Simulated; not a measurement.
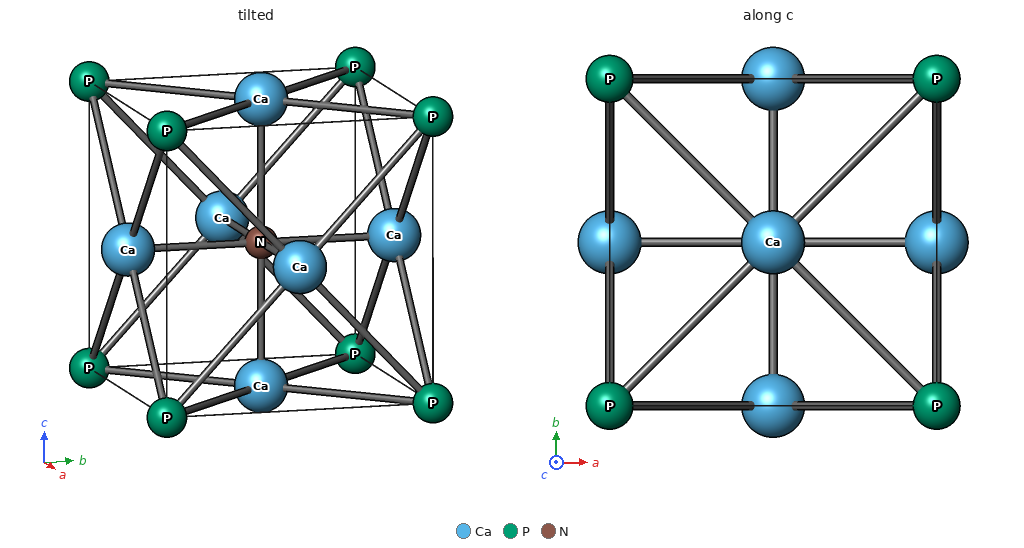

Drawn in the ball-and-stick manner and seen slightly off an axis and along the c axis. Atoms at the boundary of the conventional unit cell (the box) are drawn once for each face, edge or corner they touch.

What structure is drawn here?

- The stoichiometry is Ca$_{3}$PN.
- It is primitive tetragonal, space group P4/mmm (No. 123).
- Cell content 3 Ca, 1 P, 1 N; Z = 1.
- Around each P lie twelve Ca in a cuboctahedral arrangement. The neighbours of N are six Ca in an octahedral arrangement.
- The bonds build a three-dimensional framework.

The initial geometry was a structure as deposited in the Crystallography Open Database. The cell was then strained or its atoms displaced on purpose. A calculation with the program used it as input.

The LDA single point behind this (5 atoms in its input) took 3.6 s of wall time on one thread (processor not recorded). The program was a development build.
